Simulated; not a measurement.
System: BN.

The calculation's input:

```
crystal:
  lattice:
    - [2.5294599336, 0.0021312863, -0.236569076]
    - [-1.2554788953, 2.1958943918, 0.2365535654]
    - [-0.9303826124, -0.9289367912, 3.5818733923]
  atoms:
    - { symbol: B, position: [0.9908983655, 0.9913524552, -0.0063631794] }
    - { symbol: "N", position: [0.6572506345, 0.3245315448, 0.9931681794] }
basis:
  ecutwfc: 420
kpoints:
  mp_grid: { grid: [12, 12, 12] }
hamiltonian:
  xc: pbe
  dispersion: d3bj
scf:
  occupations: { method: gaussian, width: 0.02 }
output:
  forces: true
  stress: true
  eigenvalues: true
  write_density: true
  write_potential: true
  elf: true
  volumetric_format: npy
relax:
  adjacent_minimum: "off"
  f_tol: 0.01
  max_steps: 30
  cell: { stress_tol: 0.1, fix: [volume] }
```

Command:

```sh
dft run input.yaml --threads 1 --pin off --max-ram 2560MiB --backend cpu --events-out ev --progress --plain --runs-dir out
```

Below, planes, directions and counts refer to the standardised cell (a = 2.51 Å, b = 2.51 Å, c = 10.83 Å, α = 90.12°, β = 90.00°, γ = 120.00°).

The fields are those of the relaxed geometry.

Space group Cm; a structure from a database of computed crystals, not necessarily the ambient phase; changed on purpose from its base cell (volume × 1.10, shape and atoms relaxed).

Computed with DFT PBE+D3(BJ), scalar-relativistic, plane waves, PAW.

### What can the converged valence pseudo-density and electron localisation function tell about the bonding?

B–N (1.45 Å): ρ is about 1.8 e/Å³ halfway; the ELF peaks at about 0.95 between the atoms (a polar covalent bond).

### Does the calculation give a band gap?

It is gapped, with a Kohn–Sham gap of 4.4 eV on the k-point mesh (the band edges may lie off the mesh, which would make the gap smaller).

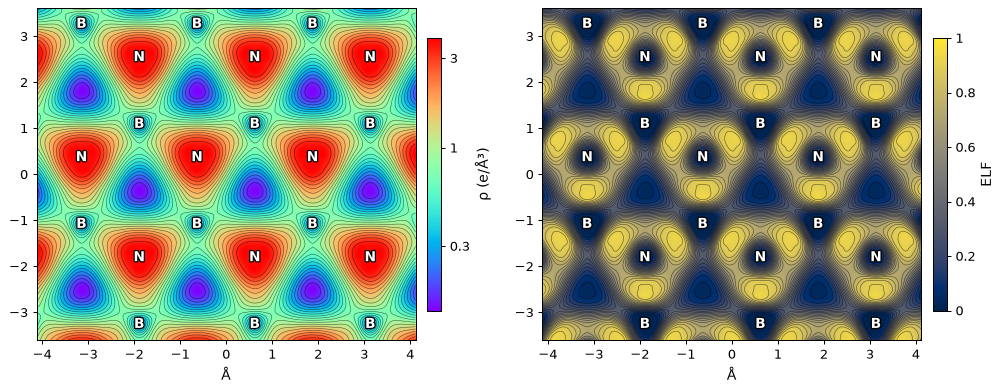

Computed valence pseudo-density and electron localisation function on the (001) plane of the standardised cell, in this order. 

In a PAW calculation such maps are meaningful between the atoms, not at the nuclei.

Run time: the PBE+D3(BJ) fixed-volume relaxation behind this (2 atoms in its input) took 64 s on one thread of Arm Neoverse V1. The host was shared, so the time is rough. The program was a development build.
